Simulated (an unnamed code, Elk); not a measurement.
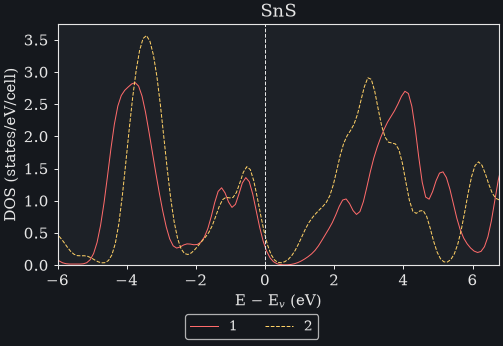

Total densities of states of zincblende SnS, space group F-43m (No. 216), 2 atoms in the primitive cell (cubic a = 6.530 Å), by two methods on the same cell. The DOS curves are built from the levels of the k mesh with Gaussians 0.55 eV wide, which also blur the band edges; ripples of that width can come from the mesh. Each is counted from its own valence-band top.

> Which curve is which? The methods: PBE0 (unnamed code), TB-mBJ (Elk).

1 is PBE0 (unnamed code); 2 is TB-mBJ (Elk). PBE0 (unnamed code) gives a gap of 1.18 eV and TB-mBJ (Elk) gives a gap of 0.77 eV.

Settings. PBE0 (unnamed code): unnamed-code PAW, no spin polarisation, no spin-orbit coupling, 6×6×6 k mesh, 420 eV cutoff, Fermi-Dirac smearing of 0.05 eV (unnamed code). TB-mBJ (Elk): all-electron APW+lo, no spin polarisation, no spin-orbit coupling, 7×7×7 k mesh, Fermi-Dirac smearing of 0.05 eV (Elk).

Gaps are the smallest over all k points computed. The two runs differ in program as well. Spin-orbit coupling is left out, which matters for Sn. The usual form of SnS is layered orthorhombic. PBE0 (unnamed code): the k mesh misses the band edges, so the gap on the mesh is wider than the one along the path. PBE0 (unnamed code): the PAW data sets were made with another functional. TB-mBJ (Elk): this is a model potential without an energy functional, so only levels have meaning. TB-mBJ (Elk): the mesh misses the band edges, which the band path finds closer together.

Wall times with 2 atoms in the input: PBE0 band structure in the unnamed code, 60 s on one NVIDIA H100 GPU, with 2 threads of AMD EPYC 7R13 (Zen 3). The hosts were shared, and the unnamed code was a development build.
